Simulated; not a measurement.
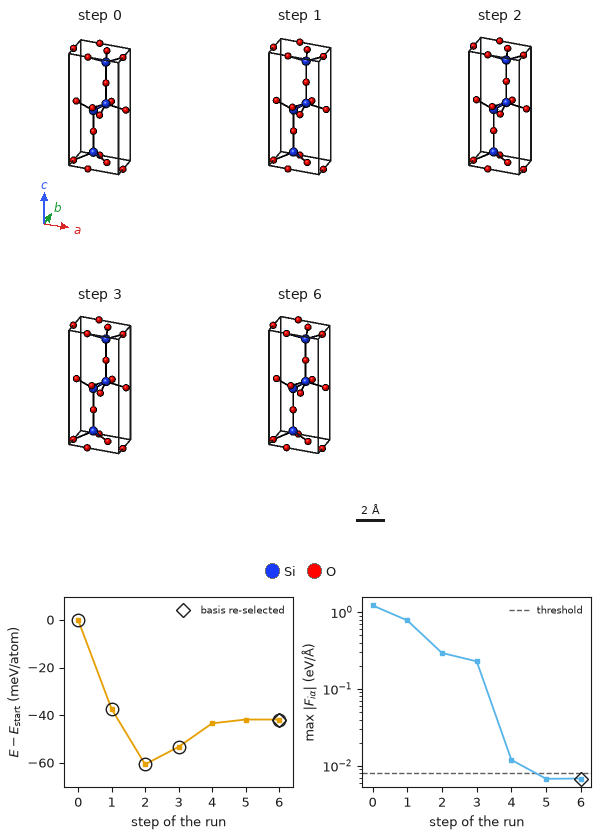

Frames of a relaxation of solid SiO2 (set up in P6_322), marked on the history of the run. Style: ball-and-stick. Shown: the cell of the calculation, slightly off an axis.

Case: relaxed at 8 GPa.

All numbers below come from an electronic-structure code, DFT r2SCAN, scalar-relativistic, plane waves, PAW.

Input file:
```yaml
crystal:
  lattice:
    - [4.7298125724, 0.0, 0.0]
    - [-2.3649062862, 4.0961378428, 0.0]
    - [0.0, 0.0, 8.3170405509]
  atoms:
    - { symbol: Si, position: [0.6666666667, 0.3333333333, 0.9365356194] }
    - { symbol: Si, position: [0.6666666667, 0.3333333333, 0.5634643806] }
    - { symbol: Si, position: [0.3333333333, 0.6666666667, 0.0634643806] }
    - { symbol: Si, position: [0.3333333333, 0.6666666667, 0.4365356194] }
    - { symbol: O, position: [0.0, 0.3823584908, 0.0] }
    - { symbol: O, position: [0.3823584908, 0.3823584908, 0.5] }
    - { symbol: O, position: [0.6176415092, 0.0, 0.5] }
    - { symbol: O, position: [0.6176415092, 0.6176415092, 0.0] }
    - { symbol: O, position: [0.0, 0.6176415092, 0.5] }
    - { symbol: O, position: [0.6666666667, 0.3333333333, 0.75] }
    - { symbol: O, position: [0.3333333333, 0.6666666667, 0.25] }
    - { symbol: O, position: [0.3823584908, 0.0, 0.0] }
basis:
  ecutwfc: 500
kpoints:
  mp_grid: { grid: [6, 6, 4] }
hamiltonian:
  xc: r2scan
scf:
  occupations: { method: gaussian, width: 0.02 }
output:
  forces: true
  stress: true
  eigenvalues: true
relax:
  adjacent_minimum: "off"
  f_tol: 0.008
  max_steps: 50
  cell: { stress_tol: 0.08, p_target: 8.0 }
```

Launched with:
```bash
dft run input.yaml --threads 2 --pin off --max-ram 5120MiB --backend cpu --events-out ev --progress --plain --runs-dir out
```

### What happens along the run?

After 5 accepted moves (6 points after the start) the energy has fallen by 41.8 meV per atom. With the target pressure of 8 GPa, the enthalpy E + pV changes by −39.4 meV per atom. Largest force component: 1.2 eV/Å at the start, 0.0068 eV/Å at the end. Pressure: 20.12 GPa at the start and 8.01 GPa at the end. At 1 point the geometry stayed and the basis and grid were re-selected for the new cell (energy shift of less than 0.05 meV per atom at most each time). The largest moves relative to the cell, 0.11 Å, are those of O5, O6, O7, O8, O9 and O12. O7 goes along +a. Si stays in place. The volume changes by +0.4 %, with a = b 4.730 → 4.688 Å (−0.9 %), c 8.317 → 8.495 Å (+2.1 %). Among the contacts that change: Si1–O12 1.566 → 1.602 Å, Si1–O10 1.551 → 1.582 Å. Bond angles that change, for instance: Si2–O9–Si4 138.4° → 131.0°. The space group stays P6_322 (No. 182). Cost: 110 s on 2 threads of Arm Neoverse V1, with other jobs on the host, peak memory 0.73 GiB. From step 0 to 1: volume +2.4 %, energy −37.4 meV per atom. From step 1 to 2: O atoms move most (0.02 Å), volume +1.8 %, energy −23.3 meV per atom. From step 2 to 3: O atoms move most (0.04 Å), volume −1.7 %, energy +7.3 meV per atom. From step 3 to 6: O atoms move most (0.05 Å), volume −2.1 %, energy +11.5 meV per atom.

```tsv
step	E − E(0), meV/atom	largest force component, eV/Å	pressure, GPa	volume, Å³/atom	note
0	0.00	1.2246	20.12	13.428	
1	-37.40	0.7814	13.86	13.744	
2	-60.66	0.2945	7.85	13.996	
3	-53.31	0.2289	8.16	13.759	
4	-43.43	0.0119	7.92	13.509	
5	-41.84	0.0068	8.01	13.477	
6	-41.84	0.0068	8.01	13.477	same geometry, new basis
```
